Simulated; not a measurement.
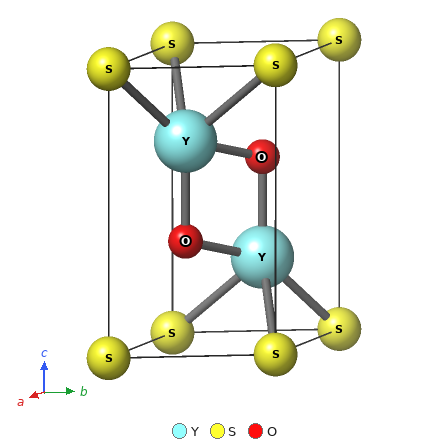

System: Y₂SO₂, space group P-3m1 (No. 164). The picture shows the cell.

Starting cell:
```
CELL_PARAMETERS angstrom
3.79129 0.00000 0.00000
-1.89565 3.28336 0.00000
0.00000 0.00000 6.59676
ATOMIC_POSITIONS crystal
Y 0.66667 0.33333 0.71722
Y 0.33333 0.66667 0.28278
S 0.00000 0.00000 0.00000
O 0.33333 0.66667 0.62952
O 0.66667 0.33333 0.37048
```

Method: deformation of a crystal at fixed volume, lengths along the axis scaled against those across it, fractional coordinates fixed, by plane-wave density functional theory with PAW datasets, free energies less that of the undisturbed cell, pressure positive in compression; scalar-relativistic. Level: PBEsol, no spin polarisation.

wave cutoff 420 eV; k mesh 9×9×4; occupations Gaussian; smearing width 0.05 eV; k shift (0, 0, 0) (mesh steps); start as given; path axial; axis direction (0, 0, 1) (Cartesian unit vector).

What does the calculation give for the energy change and pressure against relative axial ratio? The relative axial ratio takes the values 0.80, 0.85, 0.92, 0.96, 1.00, 1.05, 1.10, 1.20, 1.30.

The energy change is 220 meV/atom at relative axial ratio 0.80 and 327 meV/atom at 1.30; the lowest computed point is at relative axial ratio 1.00 (0 meV/atom). The pressure goes from 2.622 GPa at relative axial ratio 0.80 to 4.799 GPa at 1.30, not monotonically, with a low of −3.123 GPa at 1.00, and changes sign near 0.85 and 1.17.

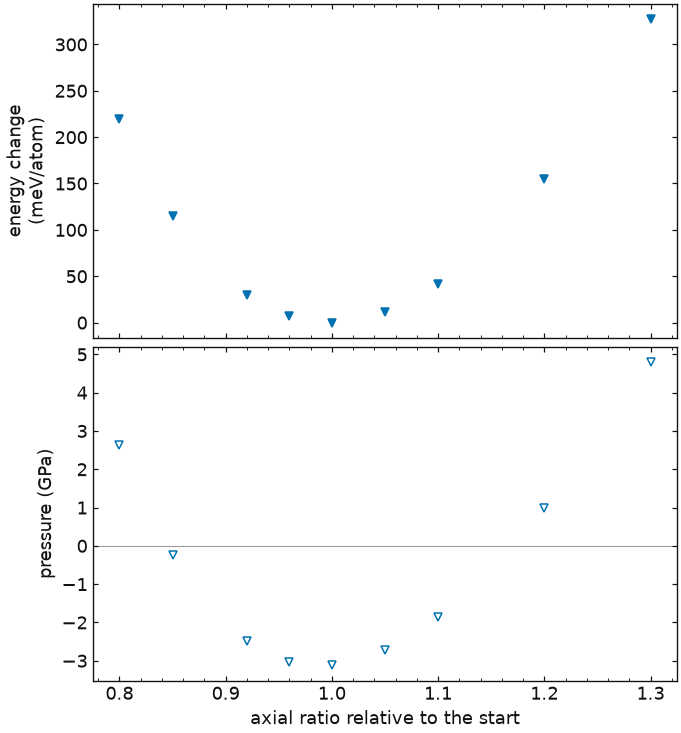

Limits of the calculation: odd k mesh can miss points on the zone edge; reference crystal is not relaxed; the atomic fractions, and in a volume scan the shape, are frozen while scaling, which makes layered, chain and framework solids too stiff.

Timing: 9 of the runs behind this (PBEsol single point; inputs of 5 atoms) took 4.8 to 5.2 s of wall time each (median 5 s), on one thread (processor not recorded). The program was a development build.
